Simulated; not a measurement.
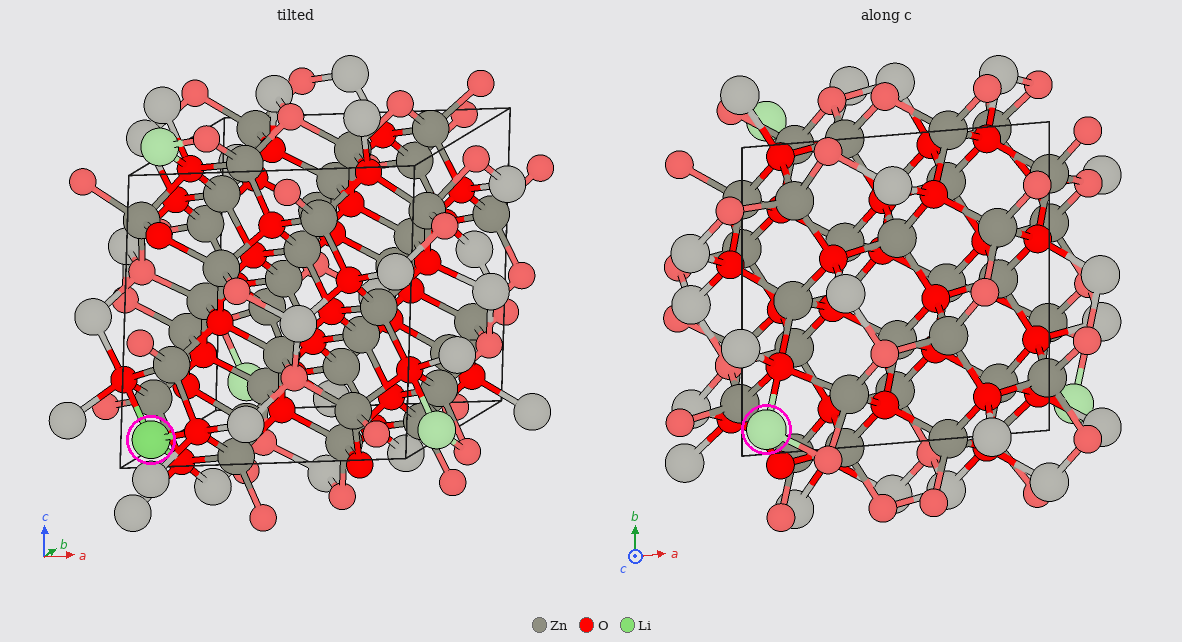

The image is a ball-and-stick drawing of a crystal, viewed slightly off an axis and along the c axis. Atoms at the boundary of the simulation cell (the box) are drawn once for each face, edge or corner they touch. Bonds that leave the box are completed with the atoms at their other ends, in fainter colours.

Unit-cell dimensions: a = 8.428 Å, b = 8.428 Å, c = 8.428 Å, α = 84.74°, β = 84.74°, γ = 84.74°.

Pairs joined by sticks: Li–O up to 2.52 Å, O–Zn up to 2.44 Å (cut-off distances).

The composition is LiZn₂₄O₂₄.

### To which lattice type does it belong?

Rhombohedral (trigonal R) lattice; the crystal system is trigonal.

### One atom is circled. What is it, and what surrounds it?

It is the only lithium atom in the cell, bonded to three O in a trigonal pyramidal arrangement at about 1.9 Å.

### What lies around Zn?

Four O in a distorted tetrahedral arrangement at about 1.9 to 2.1 Å.

### How do the bonded atoms link up through the crystal?

The bonds build a three-dimensional framework.

### How highly coordinated are the atoms?

The sticks give these coordination numbers: O 4 to 5 (mean 4.1).

The cell started as a structure listed in the Materials Project, repeated into a supercell with a point defect put in. The atoms were relaxed in a fixed cell with DFT PBE, scalar-relativistic, plane waves, PAW.

The PBE relaxation behind this (49 atoms in its input) took 11 s on 4 threads of Arm Neoverse V1, with a peak memory of 0.81 GiB. Launch command: `dft run input.yaml --threads 4 --pin off --max-ram 8192MiB --backend cpu --events-out ev --progress --plain --runs-dir out`. The host was shared, so the time is rough. The program was a development build.
